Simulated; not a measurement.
Field-gradient calculation of MgZn2P2O8 (part 1 of 2)

System: MgZn2P2O8 (P2₁/c, 26 atoms in the cell).
Method: DFT, PBE, plane-wave PAW, default files, scalar-relativistic, no spin polarisation.

The structure derives from a Materials Project entry. Figures and captions count atoms from 1; the log counts them from 0 in places.

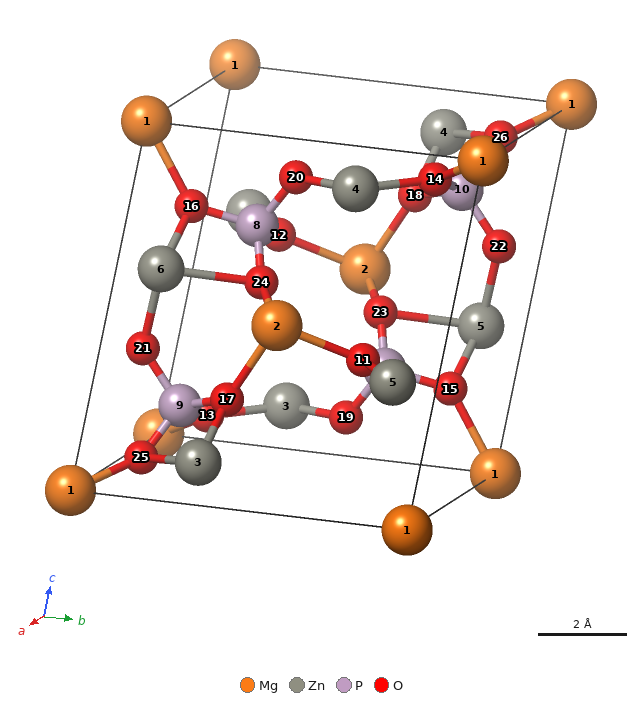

*The input geometry (ball-and-stick view of the cell of the calculation, seen slightly off an axis; atoms are numbered from 1 in the order of the input).*

### Key numbers

```tsv
quantity	value
outcome	converged
space group (tolerance 0.01 Å)	P2₁/c (14)
electrons treated	184
free energy	−29241.9921 eV
Fermi energy	5.872 eV
gap on the k-point mesh	3.97 eV
pressure	0.20 GPa
field gradient V_zz (10²¹ V/m²)	Mg −2.13, Mg −2.13, Zn 4.42, Zn 4.42, Zn 4.42, Zn 4.42, P −1.02, P −1.02 (the first 8 of 26 sites)
largest force (length of the vector)	0.274 eV/Å
hardware	1 thread of Arm Neoverse V1, 24 GiB of memory available, shared host
wall time	89 s
peak memory	0.91 GiB
```

### The input
```yaml
crystal:
  lattice:
    - [5.134165, 0.0, 0.0]
    - [0.0, 8.407109, 0.0]
    - [-4.427496, 0.0, 7.649959]
  atoms:
    - { symbol: Mg, position: [0.0, 0.0, 0.0] }
    - { symbol: Mg, position: [0.0, 0.5, 0.5] }
    - { symbol: Zn, position: [0.036089, 0.361671, 0.120263] }
    - { symbol: Zn, position: [0.963911, 0.638329, 0.879737] }
    - { symbol: Zn, position: [0.963911, 0.861671, 0.379737] }
    - { symbol: Zn, position: [0.036089, 0.138329, 0.620263] }
    - { symbol: P, position: [0.337195, 0.69182, 0.300921] }
    - { symbol: P, position: [0.662805, 0.30818, 0.699079] }
    - { symbol: P, position: [0.662805, 0.19182, 0.199079] }
    - { symbol: P, position: [0.337195, 0.80818, 0.800921] }
    - { symbol: O, position: [0.682449, 0.69988, 0.379857] }
    - { symbol: O, position: [0.317551, 0.30012, 0.620143] }
    - { symbol: O, position: [0.317551, 0.19988, 0.120143] }
    - { symbol: O, position: [0.682449, 0.80012, 0.879857] }
    - { symbol: O, position: [0.182019, 0.859148, 0.242848] }
    - { symbol: O, position: [0.817981, 0.140852, 0.757152] }
    - { symbol: O, position: [0.817981, 0.359148, 0.257152] }
    - { symbol: O, position: [0.182019, 0.640852, 0.742848] }
    - { symbol: O, position: [0.206571, 0.579112, 0.138437] }
    - { symbol: O, position: [0.793429, 0.420888, 0.861563] }
    - { symbol: O, position: [0.793429, 0.079112, 0.361563] }
    - { symbol: O, position: [0.206571, 0.920888, 0.638437] }
    - { symbol: O, position: [0.258413, 0.628145, 0.436199] }
    - { symbol: O, position: [0.741587, 0.371855, 0.563801] }
    - { symbol: O, position: [0.741587, 0.128145, 0.063801] }
    - { symbol: O, position: [0.258413, 0.871855, 0.936199] }
kpoints:
  mp_grid: { grid: [5, 3, 3] }
scf:
  occupations: { method: fermi_dirac, width: 0.02 }
hamiltonian:
  xc: pbe
  pseudopotentials: { kind: paw }
output:
  forces: true
  stress: true
  populations: true
  efg:
    quadrupole_moments_barn: { Mg: 0.1994, Zn: 0.122, O: -0.02558 }
    contact_densities: true
  write_density: true
  write_potential: true
  elf: true
  volumetric_format: npy
```

Run as:
```bash
dft run input.yaml --threads 1 --pin off --max-ram 2560MiB --backend cpu --events-out ev --progress --plain --runs-dir out
```

### Log
```
Engine: dft, aarch64-unknown-linux-gnu
Pseudopotentials: kind: paw
Pseudopotential: Mg, paw, valence charge 10, recommended cutoff 420 eV (normal), Mg.paw
Pseudopotential: Zn, paw, valence charge 12, recommended cutoff 420 eV (normal), Zn.paw
Pseudopotential: P, paw, valence charge 5, recommended cutoff 420 eV (normal), P.paw
Pseudopotential: O, paw, valence charge 6, recommended cutoff 420 eV (normal), O.paw
Functional definition: PBE
  parameter kappa = 0.804
  parameter beta = 0.06672455060314922
  exchange = pbe_x(kappa = kappa, mu = beta*pi^2/3)
  correlation = pbe_c(beta = beta)
Crystal: 26 atoms, lattice volume = 330.199 Å³
Basis set: ecut = 420 eV, 6459 PW (Γ), exchange–correlation on 72×120×120 points (8 copies of the dense FFT grid, shifted against one another)
Bands: 118, of which v1, the nominal top of the filled ones, is band 92 counted from 1 (91 counted from 0)
Symmetry: 4 space group operations
Space group: P21/c (ITA 14), of the structure as read, at distance tolerance 6.9e-5 Å
k-points: 16 of 45
Non-local potential: Mg, projectors of the file, l = 0: 3, l = 1: 2, l = 2: 1
Non-local potential: Zn, projectors of the file, l = 0: 2, l = 1: 2, l = 2: 3, l = 3: 1
Non-local potential: P, projectors of the file, l = 0: 2, l = 1: 2, l = 2: 2
Non-local potential: O, projectors of the file, l = 0: 2, l = 1: 2, l = 2: 1
PAW form: soft (Blöchl's): semilocal exchange-correlation on the pseudo side does not see the compensation charge
PAW one-centre angular grid: Mg, 110 points (default); XC on 64 Gauss nodes
PAW one-centre angular grid: Zn, 590 points (default); XC on 64 Gauss nodes
PAW one-centre angular grid: P, 110 points (default); XC on 64 Gauss nodes
PAW one-centre angular grid: O, 110 points (default); XC on 64 Gauss nodes
Initial density: superposition of atomic densities (neutral atoms: chi_scale 0, normalization atom), corrected by the library's trained network
Initial wavefunctions: pseudopotential atomic-orbital guess
Functional: x = pbe(κ = 0.804, μ = 0.2195149727645171), c = pbe(β = 0.06672455060314922)
SCF iter   1: F=—  HF=-29241.989305 eV  |F-HF|=—  |Δ(HF+E_count)|=         —  Δρ=1.80e-3  dr2=5.56e-3  ethr=1.77e-3  ⟨swp⟩=7.1  Hψ=9046  notcnv=0  defer=77
preconditioner: auto → Resta (q_TF=auto, 2.475 Å⁻¹)  ε∞=4.0  [insulator: Δε(μ)=3.974 eV  Ē_g=15.219 eV  σ=0.020 eV  W_gap=1.00  n_scr=80 (ndim 8)  ℏωp=26.5 eV  f_vac=0.152  D(μ)=0.00/eV (n_scr^D=0)  ε∞_Penn≈4.0]
SCF iter   2: F=—  HF=-29241.990635 eV  |F-HF|=—  |Δ(HF+E_count)|=   1.33e-3  Δρ=9.13e-4  dr2=1.38e-3  ethr=3.02e-6  ⟨swp⟩=3.4  Hψ=4071  notcnv=0  defer=350
SCF iter   3: F=—  HF=-29241.991987 eV  |F-HF|=—  |Δ(HF+E_count)|=   1.35e-3  Δρ=3.85e-4  dr2=3.34e-4  ethr=7.52e-7  ⟨swp⟩=2.0  Hψ=2626  notcnv=0  defer=350
SCF iter   4: F=—  HF=-29241.992221 eV  |F-HF|=—  |Δ(HF+E_count)|=   2.34e-4  Δρ=1.24e-4  dr2=3.29e-5  ethr=1.81e-7  ⟨swp⟩=2.0  Hψ=2626  notcnv=0  defer=350
SCF iter   5: F=—  HF=-29241.992107 eV  |F-HF|=—  |Δ(HF+E_count)|=   1.14e-4  Δρ=4.69e-5  dr2=7.63e-6  ethr=1.79e-8  ⟨swp⟩=2.0  Hψ=2622  notcnv=0  defer=350
SCF iter   6: F=—  HF=-29241.992113 eV  |F-HF|=—  |Δ(HF+E_count)|=   6.01e-6  Δρ=3.53e-5  dr2=3.54e-6  ethr=4.15e-9  ⟨swp⟩=2.0  Hψ=2719  notcnv=0  defer=350
SCF iter   7: F=—  HF=-29241.992114 eV  |F-HF|=—  |Δ(HF+E_count)|=   5.30e-7  Δρ=6.49e-6  dr2=2.19e-7  ethr=1.92e-9  ⟨swp⟩=2.0  Hψ=2692  notcnv=0  defer=350
SCF iter   8: F=-29241.992114 eV  HF=-29241.992114 eV  |F-HF|=4.57e-9  |Δ(HF+E_count)|=   1.38e-7  Δρ=2.73e-6  dr2=3.27e-8  ethr=5.43e-11  ⟨swp⟩=21.8  Hψ=17146  notcnv=0
SCF 1 converged in 8 iterations: F = -29241.992114 eV  dr2 = 3.27e-8
  greatest PAW one-centre occupation: 1.000 electrons in one spin orbital (limit 2), on the Mg atom at site 1 (counted from 0), in its partial waves of l = 0
```

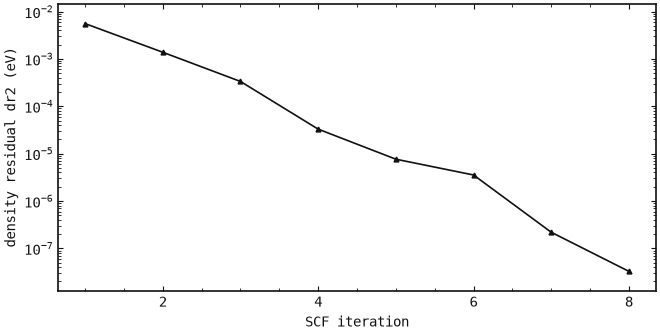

*Convergence of the self-consistent field: density residual dr2 against the SCF iteration.*

The residual falls at every step.

```
SCF converged after 8 iterations
Free energy (F): -29241.992114 eV
Harris-Foulkes:  -29241.992114 eV  (|F-HF|=4.57e-9)
Internal energy: -29241.992114 eV  (E = F + TS)
E sigma→0 (E₀):  -29241.992114 eV
Fermi energy:    5.872388 eV
--- Per-component energies (eV) ---
  E_band       = -1092.568288
  E_kinetic    = 3824.667709
  E_local      = -18831.858890  (includes V_loc(G=0)·N_el)
  E_nonlocal   = 3566.515334
  E_hartree    = 7343.838933
  E_xc         = -2038.943766
  E_vxc        = -2039.992610  (∫ρ·V_xc dr)
  E_paw        = -12736.832474  (= ΣΔE_a)
  E_vpaw       = -2299.610035  (= ΣTr[D̂ρ^β])
  E_aug_tail   = 0.038320  (compensation charges beyond the density's cutoff)
  E_ewald      = -10369.417281
  E_smearing   = -0.000000  (= −TS)
  E_closure    = -0.000000  (closes the sum)
  Σ components = -29241.992114   (vs F -29241.992114, Δ=0.00e0)
--- Forces (eV/Å), atoms counted from 1 ---
  atom   1  Mg     0.00000000    -0.00000000     0.00000000
  atom   2  Mg     0.00000000     0.00000000     0.00000000
  atom   3  Zn     0.03797000    -0.00445686    -0.02500757
  atom   4  Zn    -0.03797000     0.00445686     0.02500757
  atom   5  Zn    -0.03797000    -0.00445686     0.02500757
  atom   6  Zn     0.03797000     0.00445686    -0.02500757
  atom   7  P     -0.26164796     0.00562875     0.00815247
  atom   8  P      0.26164796    -0.00562875    -0.00815247
  atom   9  P      0.26164796     0.00562875    -0.00815247
  atom  10  P     -0.26164796    -0.00562875     0.00815247
  atom  11  O      0.27187593    -0.03216948     0.00858293
  atom  12  O     -0.27187593     0.03216948    -0.00858293
  atom  13  O     -0.27187593    -0.03216948    -0.00858293
  atom  14  O      0.27187593     0.03216948     0.00858293
  atom  15  O      0.00212229     0.04955530    -0.03269275
  atom  16  O     -0.00212229    -0.04955530     0.03269275
  atom  17  O     -0.00212229     0.04955530     0.03269275
  atom  18  O      0.00212229    -0.04955530    -0.03269275
  atom  19  O     -0.00830628    -0.11208783    -0.10077920
  atom  20  O      0.00830628     0.11208783     0.10077920
  atom  21  O      0.00830628    -0.11208783     0.10077920
  atom  22  O     -0.00830628     0.11208783    -0.10077920
  atom  23  O      0.03550920     0.10871142     0.00245542
  atom  24  O     -0.03550920    -0.10871142    -0.00245542
  atom  25  O     -0.03550920     0.10871142    -0.00245542
  atom  26  O      0.03550920    -0.10871142     0.00245542
  max |Σ_I F_I| component: 1.43e-17 eV/Å
--- Stress (GPa, compression-positive) ---
       -0.070570      -0.000000       0.337950
       -0.000000       0.318310       0.000000
        0.337961       0.000000       0.361684
  P = ⅓ Tr σ = 0.2031 GPa (2.031 kbar)
--- PAW observables at the nuclei: V_zz in 10²¹ V/m², potentials from the cell's mean, atoms counted from 1 ---
  atom   1  Mg V_zz =    -2.129920   η = 0.2244   by run symmetry: allowed   C_q = -10.2693 MHz
            electrostatic potential = -1100.906048 V   contact ρ = 7795.206789 e/Å³
  atom   2  Mg V_zz =    -2.129920   η = 0.2244   by run symmetry: allowed   C_q = -10.2693 MHz
            electrostatic potential = -1100.906048 V   contact ρ = 7795.206789 e/Å³
  atom   3  Zn V_zz =    +4.415375   η = 0.4741   by run symmetry: allowed   C_q = +13.0251 MHz
            electrostatic potential = -3940.902959 V   contact ρ = 166582.894984 e/Å³
  atom   4  Zn V_zz =    +4.415375   η = 0.4741   by run symmetry: allowed   C_q = +13.0251 MHz
            electrostatic potential = -3940.902959 V   contact ρ = 166582.894984 e/Å³
  atom   5  Zn V_zz =    +4.415375   η = 0.4741   by run symmetry: allowed   C_q = +13.0251 MHz
            electrostatic potential = -3940.902959 V   contact ρ = 166582.894984 e/Å³
  atom   6  Zn V_zz =    +4.415375   η = 0.4741   by run symmetry: allowed   C_q = +13.0251 MHz
            electrostatic potential = -3940.902959 V   contact ρ = 166582.894984 e/Å³
  atom   7  P  V_zz =    -1.022866   η = 0.6897   by run symmetry: allowed
            electrostatic potential = -1488.813148 V   contact ρ = 16007.857533 e/Å³
  atom   8  P  V_zz =    -1.022866   η = 0.6897   by run symmetry: allowed
            electrostatic potential = -1488.813148 V   contact ρ = 16007.857533 e/Å³
  atom   9  P  V_zz =    -1.022866   η = 0.6897   by run symmetry: allowed
            electrostatic potential = -1488.813148 V   contact ρ = 16007.857533 e/Å³
  atom  10  P  V_zz =    -1.022866   η = 0.6897   by run symmetry: allowed
            electrostatic potential = -1488.813148 V   contact ρ = 16007.857533 e/Å³
  atom  11  O  V_zz =    +9.939576   η = 0.6515   by run symmetry: allowed   C_q = -6.1478 MHz
            electrostatic potential = -620.201579 V   contact ρ = 2155.493715 e/Å³
  atom  12  O  V_zz =    +9.939576   η = 0.6515   by run symmetry: allowed   C_q = -6.1478 MHz
            electrostatic potential = -620.201579 V   contact ρ = 2155.493715 e/Å³
  atom  13  O  V_zz =    +9.939576   η = 0.6515   by run symmetry: allowed   C_q = -6.1478 MHz
            electrostatic potential = -620.201579 V   contact ρ = 2155.493715 e/Å³
  atom  14  O  V_zz =    +9.939576   η = 0.6515   by run symmetry: allowed   C_q = -6.1478 MHz
            electrostatic potential = -620.201579 V   contact ρ = 2155.493715 e/Å³
  atom  15  O  V_zz =    +8.762992   η = 0.8014   by run symmetry: allowed   C_q = -5.4201 MHz
            electrostatic potential = -620.266247 V   contact ρ = 2156.395813 e/Å³
  atom  16  O  V_zz =    +8.762992   η = 0.8014   by run symmetry: allowed   C_q = -5.4201 MHz
            electrostatic potential = -620.266247 V   contact ρ = 2156.395813 e/Å³
  atom  17  O  V_zz =    +8.762992   η = 0.8014   by run symmetry: allowed   C_q = -5.4201 MHz
            electrostatic potential = -620.266247 V   contact ρ = 2156.395813 e/Å³
  atom  18  O  V_zz =    +8.762992   η = 0.8014   by run symmetry: allowed   C_q = -5.4201 MHz
            electrostatic potential = -620.266247 V   contact ρ = 2156.395813 e/Å³
  atom  19  O  V_zz =    +9.319408   η = 0.8929   by run symmetry: allowed   C_q = -5.7643 MHz
            electrostatic potential = -620.072475 V   contact ρ = 2155.707644 e/Å³
  atom  20  O  V_zz =    +9.319408   η = 0.8929   by run symmetry: allowed   C_q = -5.7643 MHz
            electrostatic potential = -620.072475 V   contact ρ = 2155.707644 e/Å³
  atom  21  O  V_zz =    +9.319408   η = 0.8929   by run symmetry: allowed   C_q = -5.7643 MHz
            electrostatic potential = -620.072475 V   contact ρ = 2155.707644 e/Å³
  atom  22  O  V_zz =    +9.319408   η = 0.8929   by run symmetry: allowed   C_q = -5.7643 MHz
            electrostatic potential = -620.072475 V   contact ρ = 2155.707644 e/Å³
  atom  23  O  V_zz =    +9.058941   η = 0.2441   by run symmetry: allowed   C_q = -5.6032 MHz
            electrostatic potential = -620.765227 V   contact ρ = 2155.982717 e/Å³
  atom  24  O  V_zz =    +9.058941   η = 0.2441   by run symmetry: allowed   C_q = -5.6032 MHz
            electrostatic potential = -620.765227 V   contact ρ = 2155.982717 e/Å³
  atom  25  O  V_zz =    +9.058941   η = 0.2441   by run symmetry: allowed   C_q = -5.6032 MHz
            electrostatic potential = -620.765227 V   contact ρ = 2155.982717 e/Å³
  atom  26  O  V_zz =    +9.058941   η = 0.2441   by run symmetry: allowed   C_q = -5.6032 MHz
            electrostatic potential = -620.765227 V   contact ρ = 2155.982717 e/Å³
--- Band table (eV; the first three rows and the last of 16) ---
```
